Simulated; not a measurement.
## Run report: Mo$_{8}$Te$_{16}$H (charge −1), geometry relaxation (part 3 of 3)

Continued. System: Mo$_{8}$Te$_{16}$H (defect cell, 25 atoms in the cell, total charge −1). Method: DFT PBE, scalar-relativistic, plane waves, PAW, no spin polarisation; cutoff 420 eV, 2×2×2 k-mesh, Gaussian smearing of 0.01 eV. The structure derives from a Materials Project entry. It belongs to a series of runs on one base structure; here: H interstitial, charge -1, atoms relaxed at the host's cell.

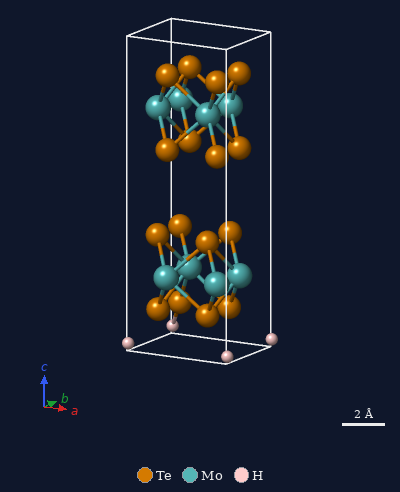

*The geometry at step 9 of the log (ball-and-stick view of the cell of the calculation, seen slightly off an axis).*

### Trajectory as extended XYZ (Å, eV, eV/Å), 8 of the 15 frames kept, from step=1 to step=15
```
25
Lattice="3.5567 -6.1603 0.0000 -7.1133 -0.0000 0.0000 0.0000 0.0000 -15.3316" Properties=species:S:1:pos:R:3:forces:R:3 step=1 energy=-151337.15592
Te   -1.7853   -1.0171   -5.5970   -0.0026   0.0492   0.0743
Te   -0.0292   -4.0891   -5.5805    0.0473  -0.0363  -0.0660
Te   -5.3543   -1.0148   -5.5811    0.0371  -0.0082   0.0287
Te   -3.5678   -4.1043   -5.5969   -0.0284  -0.0192   0.0985
Te   -0.0194   -2.0212  -13.3140   -0.0204  -0.0517  -0.0654
Te    1.7309   -5.0896  -13.3239    0.2351  -0.2246   0.0002
Te   -3.5796   -2.0366  -13.3139   -0.0051   0.0261  -0.0296
Te   -1.7846   -5.0905  -13.3406   -0.1403  -0.1952   0.1856
Te   -0.0219   -2.0369   -9.6957    0.0059  -0.0017   0.0180
Te    1.7594   -5.1191   -9.6950    0.0024  -0.0058   0.0140
Te   -3.5789   -2.0370   -9.6979   -0.0088  -0.0119   0.0393
Te   -1.8004   -5.1174   -9.6957    0.0029  -0.0035  -0.0002
Te   -1.8283   -1.0111   -1.9739   -0.0359  -0.0214  -0.0092
Te   -0.0218   -4.0936   -1.9646   -0.0231  -0.0312  -0.0837
Te   -5.4551   -0.9817   -1.8962    0.6457  -0.1703  -0.1790
Te   -3.6003   -4.0803   -1.9529    0.0618   0.0750  -0.2020
Mo   -1.7994   -1.0099  -11.5063    0.0770   0.1828  -0.0670
Mo   -0.0185   -4.0926  -11.5006   -0.1473   0.1553   0.0753
Mo   -5.3583   -1.0096  -11.5058   -0.0483   0.2478  -0.0987
Mo   -3.5786   -4.0916  -11.5063    0.0590  -0.1304  -0.1117
Mo   -0.0203   -2.0283   -3.7629   -0.0795   0.2178   0.0577
Mo    1.7505   -5.1168   -3.7791    0.2114  -0.0976   0.0820
Mo   -3.5627   -2.0488   -3.8204    0.0143  -0.1251  -0.4640
Mo   -1.8094   -5.1274   -3.7632   -0.2935  -0.1504   0.2119
H     0.5000   -0.2958   -0.7280   -0.5667   0.3304   0.4909
25
Lattice="3.5567 -6.1603 0.0000 -7.1133 -0.0000 0.0000 0.0000 0.0000 -15.3316" Properties=species:S:1:pos:R:3:forces:R:3 step=3 energy=-151337.25551
Te   -1.7718   -1.0117   -5.6040    0.0453   0.0192  -0.0114
Te   -0.0266   -4.0944   -5.5568   -0.0008  -0.0019   0.0168
Te   -5.3505   -1.0192   -5.5944   -0.0352   0.0176   0.0079
Te   -3.5665   -4.1224   -5.6040    0.0033  -0.0543  -0.0106
Te   -0.0210   -2.0329  -13.3269    0.0051   0.0021  -0.0151
Te    1.7520   -5.1086  -13.3277    0.0330  -0.0251  -0.0075
Te   -3.5785   -2.0329  -13.3126    0.0029   0.0033   0.0081
Te   -1.7948   -5.1080  -13.3322   -0.0218  -0.0393   0.0085
Te   -0.0208   -2.0321   -9.6952    0.0051   0.0014  -0.0069
Te    1.7593   -5.1149   -9.6971   -0.0055   0.0129  -0.0042
Te   -3.5782   -2.0345   -9.7067    0.0019   0.0063  -0.0114
Te   -1.7999   -5.1145   -9.6934    0.0044   0.0003  -0.0008
Te   -1.8385   -1.0202   -1.9792   -0.0317  -0.0140  -0.0039
Te   -0.0211   -4.0962   -1.9863   -0.0108  -0.0109  -0.0307
Te   -5.4398   -0.9747   -1.8507    0.2770  -0.1143  -0.1183
Te   -3.5957   -4.0615   -1.9748    0.0148   0.0297  -0.0285
Mo   -1.7889   -1.0012  -11.5112    0.0093  -0.0350  -0.0133
Mo   -0.0237   -4.0869  -11.5019   -0.0386   0.0255   0.0269
Mo   -5.3660   -0.9978  -11.5112   -0.0230   0.0392  -0.0182
Mo   -3.5737   -4.0995  -11.5117    0.0436  -0.0054  -0.0141
Mo   -0.0110   -2.0004   -3.7543   -0.0005   0.0187   0.0156
Mo    1.7738   -5.1317   -3.7745    0.0088  -0.0131   0.0126
Mo   -3.5576   -2.0556   -3.8634   -0.0266   0.0120  -0.0283
Mo   -1.8328   -5.1548   -3.7523   -0.0085  -0.0183   0.0253
H     0.4387   -0.2540   -0.6694   -0.2512   0.1434   0.2014
25
Lattice="3.5567 -6.1603 0.0000 -7.1133 -0.0000 0.0000 0.0000 0.0000 -15.3316" Properties=species:S:1:pos:R:3:forces:R:3 step=5 energy=-151337.28767
Te   -1.7733   -0.9976   -5.5487   -0.0082  -0.0021   0.0051
Te   -0.0362   -4.0829   -5.4874   -0.0076   0.0057  -0.0015
Te   -5.3705   -1.0032   -5.5417    0.0033  -0.0014   0.0029
Te   -3.5771   -4.1213   -5.5481   -0.0014   0.0096   0.0036
Te   -0.0043   -2.0515  -13.4024   -0.0025   0.0000  -0.0115
Te    1.7730   -5.1279  -13.3900   -0.0024   0.0065  -0.0211
Te   -3.5621   -2.0476  -13.3781    0.0019  -0.0042   0.0052
Te   -1.7806   -5.1292  -13.4033    0.0067   0.0169  -0.0215
Te   -0.0031   -2.0451   -9.7590   -0.0038  -0.0018  -0.0132
Te    1.7783   -5.1299   -9.7707    0.0024  -0.0038  -0.0143
Te   -3.5622   -2.0470   -9.7783   -0.0001  -0.0039  -0.0121
Te   -1.7839   -5.1308   -9.7566   -0.0021   0.0023  -0.0178
Te   -1.8540   -1.0132   -1.9219    0.0094   0.0091   0.0164
Te   -0.0318   -4.0852   -1.9314    0.0112  -0.0036  -0.0055
Te   -5.4300   -0.9671   -1.7916    0.0527  -0.0427  -0.0611
Te   -3.6034   -4.0426   -1.9239   -0.0066  -0.0158   0.0282
Mo   -1.7678   -1.0251  -11.5804   -0.0334   0.0273   0.0082
Mo   -0.0131   -4.0981  -11.5631    0.0549  -0.0267   0.0215
Mo   -5.3557   -1.0105  -11.5811    0.0513  -0.0469   0.0102
Mo   -3.5478   -4.1138  -11.5803   -0.0595   0.0263   0.0098
Mo   -0.0165   -1.9838   -3.6913   -0.0056  -0.0252  -0.0105
Mo    1.7665   -5.1244   -3.7142   -0.0081   0.0079   0.0225
Mo   -3.5757   -2.0388   -3.8150   -0.0505   0.0321   0.0404
Mo   -1.8436   -5.1493   -3.6914    0.0181   0.0217  -0.0178
H     0.3418   -0.1950   -0.5423   -0.0200   0.0127   0.0339
25
Lattice="3.5567 -6.1603 0.0000 -7.1133 -0.0000 0.0000 0.0000 0.0000 -15.3316" Properties=species:S:1:pos:R:3:forces:R:3 step=7 energy=-151337.30179
Te   -1.8081   -0.9830   -5.4627   -0.0059   0.0014   0.0050
Te   -0.0571   -4.0688   -5.4166   -0.0036   0.0041  -0.0153
Te   -5.3982   -0.9852   -5.4622   -0.0031   0.0026  -0.0112
Te   -3.6053   -4.0957   -5.4624   -0.0037   0.0077   0.0057
Te    0.0249   -2.0714  -13.4897    0.0014  -0.0050  -0.0079
Te    1.8018   -5.1463  -13.4870    0.0071  -0.0060   0.0012
Te   -3.5313   -2.0673  -13.4678   -0.0023  -0.0001  -0.0069
Te   -1.7490   -5.1445  -13.4900   -0.0016  -0.0067   0.0045
Te    0.0265   -2.0625   -9.8530   -0.0008  -0.0039   0.0032
Te    1.8113   -5.1519   -9.8573   -0.0001  -0.0017   0.0023
Te   -3.5317   -2.0670   -9.8681   -0.0012  -0.0015   0.0086
Te   -1.7566   -5.1512   -9.8540    0.0024  -0.0001   0.0015
Te   -1.8630   -0.9953   -1.8364   -0.0330  -0.0128   0.0138
Te   -0.0549   -4.0703   -1.8530    0.0070  -0.0016  -0.0014
Te   -5.4421   -0.9595   -1.7445    0.0866  -0.0507  -0.0314
Te   -3.6217   -4.0419   -1.8364   -0.0069   0.0368   0.0085
Mo   -1.7422   -1.0412  -11.6711    0.0085   0.0403  -0.0053
Mo    0.0259   -4.1204  -11.6461    0.0058  -0.0072   0.0166
Mo   -5.3205   -1.0359  -11.6722   -0.0028   0.0219  -0.0086
Mo   -3.5264   -4.1298  -11.6710   -0.0170  -0.0271  -0.0103
Mo   -0.0434   -1.9784   -3.6195   -0.0144   0.0100   0.0058
Mo    1.7404   -5.1072   -3.6322    0.0168  -0.0059  -0.0044
Mo   -3.6119   -2.0160   -3.7163   -0.0074  -0.0027   0.0050
Mo   -1.8601   -5.1258   -3.6199   -0.0225   0.0037   0.0116
H     0.2591   -0.1444   -0.4026   -0.0094   0.0045   0.0094
25
Lattice="3.5567 -6.1603 0.0000 -7.1133 -0.0000 0.0000 0.0000 0.0000 -15.3316" Properties=species:S:1:pos:R:3:forces:R:3 step=9 energy=-151337.30304
Te   -1.8118   -0.9827   -5.4608    0.0002   0.0057  -0.0003
Te   -0.0602   -4.0683   -5.4162   -0.0002  -0.0005  -0.0016
Te   -5.4018   -0.9844   -5.4616   -0.0038   0.0034  -0.0059
Te   -3.6084   -4.0942   -5.4605   -0.0035  -0.0024   0.0000
Te    0.0270   -2.0718  -13.4915   -0.0010   0.0002  -0.0061
Te    1.8034   -5.1457  -13.4897    0.0027  -0.0024   0.0017
Te   -3.5297   -2.0667  -13.4687    0.0015  -0.0021  -0.0024
Te   -1.7466   -5.1441  -13.4916   -0.0033  -0.0027  -0.0010
Te    0.0284   -2.0615   -9.8547   -0.0012  -0.0023   0.0020
Te    1.8135   -5.1518   -9.8575   -0.0008   0.0011   0.0031
Te   -3.5299   -2.0666   -9.8709    0.0005  -0.0015   0.0011
Te   -1.7552   -5.1510   -9.8554    0.0010   0.0021   0.0029
Te   -1.8662   -0.9962   -1.8332    0.0118   0.0036   0.0085
Te   -0.0568   -4.0700   -1.8520   -0.0020  -0.0027   0.0018
Te   -5.4324   -0.9675   -1.7515    0.0108   0.0017   0.0024
Te   -3.6241   -4.0402   -1.8332    0.0065  -0.0134   0.0063
Mo   -1.7395   -1.0383  -11.6732    0.0046   0.0153  -0.0037
Mo    0.0284   -4.1206  -11.6458    0.0033  -0.0043   0.0048
Mo   -5.3193   -1.0342  -11.6744   -0.0027   0.0096  -0.0022
Mo   -3.5257   -4.1314  -11.6731   -0.0067  -0.0111  -0.0056
Mo   -0.0467   -1.9786   -3.6186   -0.0089   0.0001  -0.0039
Mo    1.7386   -5.1071   -3.6306    0.0056  -0.0022  -0.0019
Mo   -3.6148   -2.0158   -3.7142    0.0084  -0.0089  -0.0168
Mo   -1.8631   -5.1249   -3.6185   -0.0063   0.0043   0.0000
H     0.2594   -0.1471   -0.3950   -0.0167   0.0095   0.0168
25
Lattice="3.5567 -6.1603 0.0000 -7.1133 -0.0000 0.0000 0.0000 0.0000 -15.3316" Properties=species:S:1:pos:R:3:forces:R:3 step=11 energy=-151337.30488
Te   -1.8128   -0.9850   -5.4442    0.0057  -0.0012  -0.0050
Te   -0.0568   -4.0721   -5.4037   -0.0017   0.0012   0.0074
Te   -5.4004   -0.9867   -5.4470   -0.0029   0.0001   0.0033
Te   -3.6079   -4.0945   -5.4444    0.0025  -0.0056  -0.0055
Te    0.0268   -2.0709  -13.5126    0.0034   0.0017  -0.0018
Te    1.8027   -5.1437  -13.5140   -0.0024   0.0003   0.0029
Te   -3.5288   -2.0656  -13.4882   -0.0009   0.0019   0.0055
Te   -1.7464   -5.1417  -13.5122   -0.0002  -0.0055  -0.0033
Te    0.0283   -2.0589   -9.8770    0.0023   0.0020   0.0027
Te    1.8146   -5.1508   -9.8749   -0.0013   0.0013   0.0035
Te   -3.5293   -2.0655   -9.8947   -0.0002   0.0025   0.0014
Te   -1.7564   -5.1495   -9.8774    0.0003  -0.0018   0.0047
Te   -1.8568   -0.9988   -1.8130    0.0149   0.0005   0.0006
Te   -0.0538   -4.0739   -1.8379   -0.0058   0.0056   0.0031
Te   -5.4171   -0.9770   -1.7505   -0.0028  -0.0015  -0.0213
Te   -3.6182   -4.0499   -1.8125    0.0056  -0.0119  -0.0004
Mo   -1.7385   -1.0316  -11.6953    0.0102  -0.0182  -0.0074
Mo    0.0315   -4.1210  -11.6628   -0.0192   0.0112   0.0064
Mo   -5.3193   -1.0318  -11.6967   -0.0189   0.0094  -0.0059
Mo   -3.5296   -4.1328  -11.6953    0.0227  -0.0033  -0.0062
Mo   -0.0462   -1.9846   -3.6062    0.0022  -0.0012   0.0026
Mo    1.7426   -5.1106   -3.6144    0.0002  -0.0018  -0.0061
Mo   -3.6131   -2.0190   -3.6934   -0.0043   0.0054   0.0174
Mo   -1.8595   -5.1249   -3.6060    0.0041   0.0007   0.0002
H     0.2110   -0.1199   -0.3180   -0.0136   0.0083   0.0013
25
Lattice="3.5567 -6.1603 0.0000 -7.1133 -0.0000 0.0000 0.0000 0.0000 -15.3316" Properties=species:S:1:pos:R:3:forces:R:3 step=13 energy=-151337.31116
Te   -1.7905   -1.0050   -5.4128    0.0021  -0.0004   0.0020
Te   -0.0228   -4.0925   -5.3820    0.0061  -0.0040   0.0035
Te   -5.3709   -1.0047   -5.4167    0.0053  -0.0033   0.0041
Te   -3.5803   -4.1051   -5.4134    0.0008  -0.0023   0.0034
Te    0.0088   -2.0606  -13.5625    0.0009   0.0016   0.0128
Te    1.7811   -5.1308  -13.5626    0.0124  -0.0061  -0.0111
Te   -3.5469   -2.0544  -13.5271   -0.0052   0.0033   0.0029
Te   -1.7641   -5.1307  -13.5622    0.0009   0.0004   0.0081
Te    0.0100   -2.0428   -9.9217   -0.0004   0.0009   0.0041
Te    1.7992   -5.1411   -9.9168   -0.0053   0.0037  -0.0093
Te   -3.5471   -2.0542   -9.9502   -0.0046   0.0027   0.0042
Te   -1.7788   -5.1402   -9.9211   -0.0004  -0.0002   0.0029
Te   -1.8023   -1.0152   -1.7676   -0.0079  -0.0031  -0.0199
Te   -0.0227   -4.0925   -1.8093    0.0003  -0.0012   0.0053
Te   -5.3464   -1.0190   -1.7760   -0.0512   0.0310   0.0712
Te   -3.5774   -4.0900   -1.7670   -0.0006   0.0081  -0.0191
Mo   -1.7504   -1.0145  -11.7458    0.0008  -0.0154  -0.0003
Mo    0.0122   -4.1097  -11.6953   -0.0291   0.0195   0.0055
Mo   -5.3443   -1.0160  -11.7469    0.0031  -0.0092   0.0035
Mo   -3.5492   -4.1302  -11.7458    0.0108   0.0064   0.0017
Mo   -0.0214   -2.0145   -3.5861   -0.0059  -0.0018  -0.0093
Mo    1.7775   -5.1312   -3.5841   -0.0005  -0.0029  -0.0054
Mo   -3.5822   -2.0378   -3.6438    0.0717  -0.0378  -0.0614
Mo   -1.8222   -5.1325   -3.5861    0.0027   0.0061  -0.0092
H    -0.0021    0.0045   -0.0896   -0.0068   0.0041   0.0099
25
Lattice="3.5567 -6.1603 0.0000 -7.1133 -0.0000 0.0000 0.0000 0.0000 -15.3316" Properties=species:S:1:pos:R:3:forces:R:3 step=15 energy=-151337.31279
Te   -1.7810   -1.0091   -5.4239    0.0012  -0.0009  -0.0014
Te   -0.0147   -4.0963   -5.3912    0.0001  -0.0003  -0.0027
Te   -5.3617   -1.0092   -5.4242    0.0005  -0.0001  -0.0024
Te   -3.5715   -4.1103   -5.4239    0.0015  -0.0003  -0.0015
Te    0.0022   -2.0573  -13.5541   -0.0009   0.0012  -0.0025
Te    1.7755   -5.1280  -13.5552    0.0001  -0.0006  -0.0012
Te   -3.5545   -2.0509  -13.5198    0.0002   0.0000  -0.0007
Te   -1.7704   -5.1278  -13.5541   -0.0018  -0.0002  -0.0021
Te    0.0023   -2.0388   -9.9123   -0.0014   0.0001   0.0010
Te    1.7911   -5.1371   -9.9123   -0.0008   0.0003   0.0019
Te   -3.5542   -2.0510   -9.9416   -0.0004   0.0001   0.0021
Te   -1.7864   -5.1373   -9.9124   -0.0010   0.0011   0.0011
Te   -1.7982   -1.0193   -1.7800    0.0032   0.0012   0.0020
Te   -0.0148   -4.0963   -1.8173    0.0012  -0.0005   0.0002
Te   -5.3444   -1.0192   -1.7790   -0.0056   0.0034   0.0036
Te   -3.5712   -4.0904   -1.7799    0.0009  -0.0032   0.0020
Mo   -1.7574   -1.0131  -11.7385    0.0008   0.0008  -0.0006
Mo    0.0024   -4.1044  -11.6869   -0.0004   0.0001   0.0074
Mo   -5.3513   -1.0136  -11.7383   -0.0015   0.0017  -0.0017
Mo   -3.5545   -4.1261  -11.7385   -0.0008  -0.0008  -0.0008
Mo   -0.0143   -2.0185   -3.5952    0.0008   0.0005   0.0007
Mo    1.7845   -5.1351   -3.5950    0.0015  -0.0005  -0.0003
Mo   -3.5715   -2.0428   -3.6553    0.0033  -0.0019  -0.0084
Mo   -1.8140   -5.1355   -3.5952   -0.0004  -0.0012   0.0007
H    -0.0053    0.0062   -0.0681   -0.0003   0.0001   0.0034
```

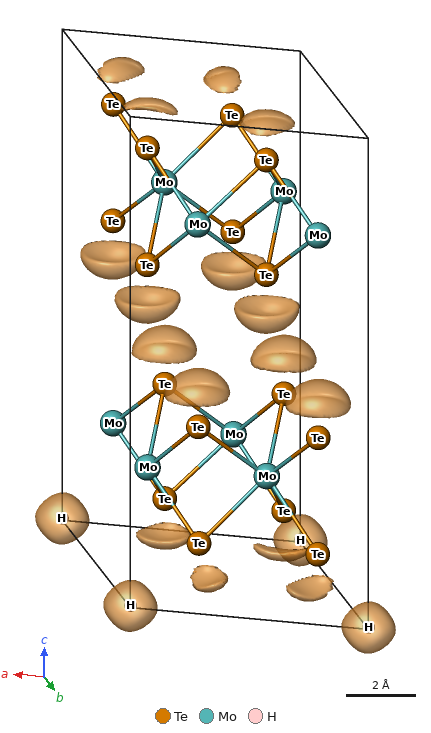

*Isosurface of the electron localisation function at 0.75 (orange), seen at an oblique angle. Only the valence region is drawn (cores and ρ < 0.01 e/Å³ removed). Sticks mark near contacts. The outline is the calculation cell.*

Values along some short contacts: Te–Mo (2.72 Å): the ELF is about 0.55 at the midpoint. In a PAW calculation such maps are meaningful between the atoms, not at the nuclei.

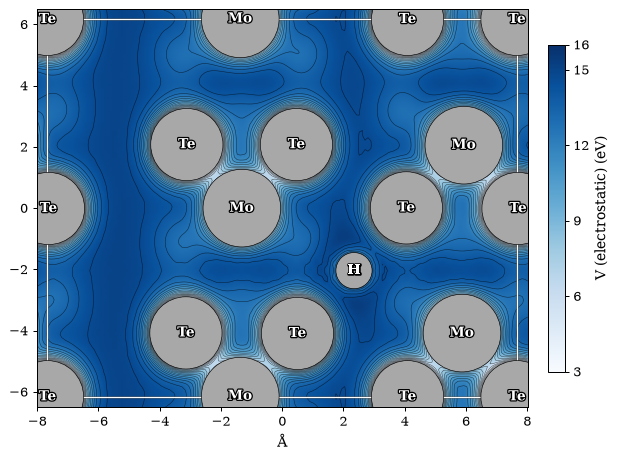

*Electrostatic potential energy of an electron on the (110) plane of the calculation cell. Grey discs, where drawn, cover atomic cores.*

Outside the cores the potential energy rises away from the atoms and is highest about 1.2 Å from the nearest atoms; outside the discs it spans about 11 eV, and its zero is arbitrary.

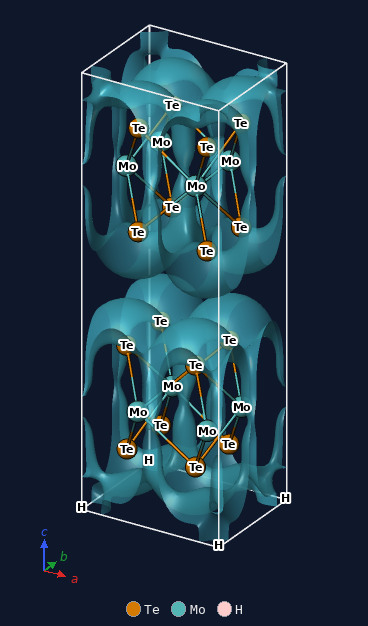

*Isosurface of the valence electron density at 0.1 e/Å³ (cyan), seen slightly off an axis. Sticks mark near contacts. The outline is the calculation cell.*

At this value the density is joined into sheets; it holds about 95 % of the electrons treated as valence (semicore included). On the grid the lowest density along these lines, outside the cores, is 0.15 e/Å³ (Te–H, 2.67 Å), 0.45 e/Å³ (Te–Mo, 2.72 Å), 0.13 e/Å³ (Te–H, 2.76 Å) and 0.42 e/Å³ (Te–Mo, 2.77 Å).

### Results in brief

| quantity | value |
| --- | --- |
| outcome | converged |
| electrons treated | 370 |
| free energy | −151337.3128 eV |
| Fermi energy | 11.473 eV |
| gap on the k-point mesh | 0.36 eV |
| final volume | 671.84 Å³ |
| largest force (length of the vector) at the end | 0.009 eV/Å |
| hardware | 4 threads of Intel Xeon @ 2.90GHz (Ice Lake), 192 GiB of memory available, shared host |
| wall time | 5.6 min (CPU time 22 min) |
| peak memory | 3.3 GiB |

### Notes

The cell is charged and computed with a neutralising background, so its energy and pressure depend on the cell and aren't those of a real crystal.
